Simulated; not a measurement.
This input was run:

```
crystal:
  lattice:
    - [0.0, 2.4482740299, 2.4482740299]
    - [2.4482740299, 0.0, 2.4482740299]
    - [2.4482740299, 2.4482740299, 0.0]
  atoms:
    - { symbol: Tl, position: [0.0, 0.0, 0.0] }
basis:
  ecutwfc: 420
kpoints:
  mp_grid: { grid: [14, 14, 14] }
  band_path:
    path:
      - [[0.0, 0.0, 0.0], [0.5, 0.0, 0.5], [0.625, 0.25, 0.625]]
      - [[0.375, 0.375, 0.75], [0.0, 0.0, 0.0], [0.5, 0.5, 0.5], [0.5, 0.25, 0.75], [0.5, 0.0, 0.5]]
    npoints: 14
hamiltonian:
  xc: pbe
  dispersion: d3bj
scf:
  occupations: { method: gaussian, width: 0.1 }
  n_extra_bands: 6
output:
  forces: true
  stress: true
  eigenvalues: true
  populations: true
  dos: { projected: true, de: 0.02, nscf_kmesh: { grid: [21, 21, 21] } }
  bader: true
  write_density: true
  write_potential: true
  elf: true
  volumetric_format: npy
```

Command:
```bash
dft run input.yaml --threads 1 --pin off --max-ram 2560MiB --backend cpu --events-out ev --progress --plain --runs-dir out
```

What will the band structure and density of states look like? The path is Γ–X–U|K–Γ–L–W–X.

A metal: 1 band crosses the Fermi level along this path. Bands cross the Fermi level on Γ–X, K–Γ, Γ–L, L–W and W–X, and not on X–U. The density of states at the Fermi level is about 0.58 per eV and cell (mean within 0.25 eV). By projected weight, the states within 0.3 eV of the Fermi level are Tl 6p (80 %) and Tl 6s (20 %).

Spin-orbit coupling is left out, which matters for Tl.

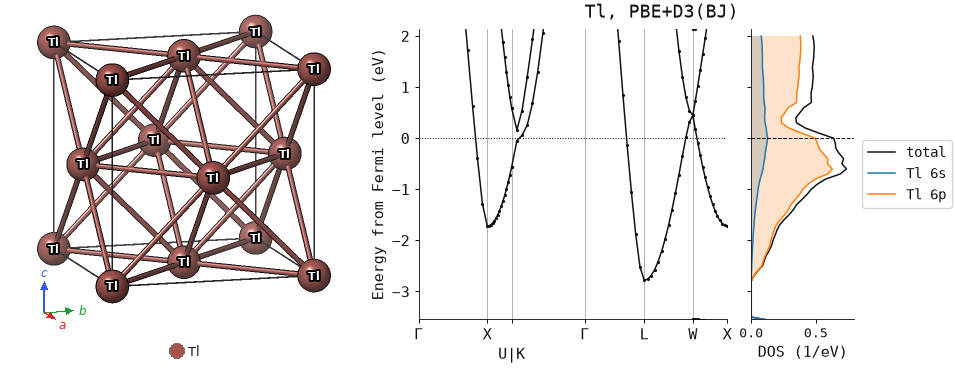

Band structure and density of states, beside the structure. Energies are counted from the Fermi level. The partial curves are projected on Löwdin-orthogonalised atomic shells.

Cost: the PBE+D3(BJ) single point behind this needed 6.6 s (wall time) on one thread of Arm Neoverse V2. The host was shared with other jobs. The program was a development build.
